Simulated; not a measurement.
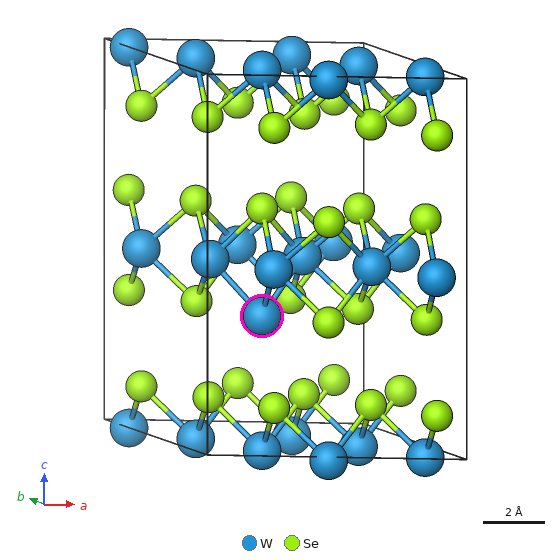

A ball-and-stick rendering, viewed slightly off an axis. The edges of the supercell are marked. The host is WSe2, in a cell of 42 sites, and the cell carries a charge of +1. A ring marks the defect's site.

Q: Describe the defect.

A: Tungsten on a selenium site (an antisite). It is bonded to three W in a trigonal pyramidal arrangement at about 2.6 Å. Some metal-metal contacts may not be counted.

Run with DFT PBE+D3(BJ), scalar-relativistic, plane waves, PAW and these settings: a 420 eV plane-wave basis, k-point mesh 2×2×2, Gaussian smearing of 0.01 eV, collinear spins.

Q: Is there a net moment in the defective cell?

A: Yes, a net moment of 1.0 μB per cell in this solution.

The atoms were relaxed in the host's cell with the program, DFT PBE+D3(BJ), scalar-relativistic, plane waves, PAW.

The PBE+D3(BJ) relaxation behind this (42 atoms in its input) took 8.6 min of wall time on 4 threads of Arm Neoverse V1, with a peak memory of 5.9 GiB. The machine was shared, so the time is rough. The program was a development build.
